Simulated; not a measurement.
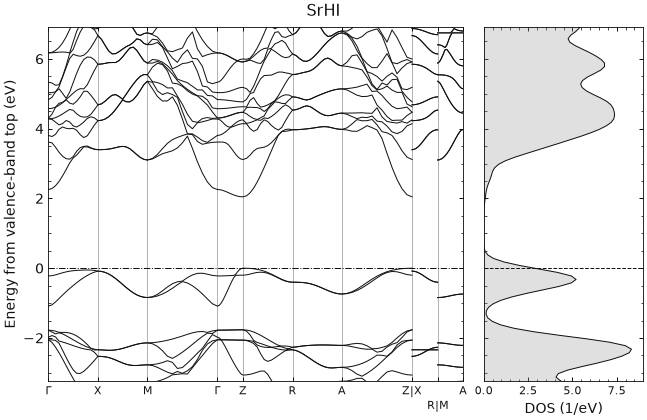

Band structure and density of states of SrHI, space group P4/nmm, 6 atoms in the cell (a = 4.371 Å, c = 8.450 Å (tetragonal axes)). Level of theory: LDA, built-in PAW, no spin polarisation, no spin-orbit coupling, 6×6×3 k mesh, 420 eV cutoff. Energies are counted from the top of the valence band. The DOS curve is built from the levels of the k mesh with Gaussians 0.55 eV wide, which also blur the band edges; ripples of that width can come from the mesh.

The material is gapped. The gap along this path is 2.04 eV and direct: both edges lie at Z. At X the top valence band lies only 0.08 eV lower. The top valence level at Z is a single band, not degenerate (spin aside). The top valence band spans 0.8 eV and the lowest conduction band 2.0 eV. The direct gaps are 3.48 eV at X, 3.94 eV at M and 4.37 eV at R.

Spin-orbit coupling is left out, which matters for I. The PAW data sets were made with another functional. LDA, GGA and most meta-GGA functionals understate gaps.

Time and hardware: a run of the LDA band structure behind this (6 atoms in its input) took 35 s of wall time on one thread of Intel Xeon at 2.3 GHz, with a peak memory of 0.65 GiB. The host was shared with other jobs. The program was a development build.
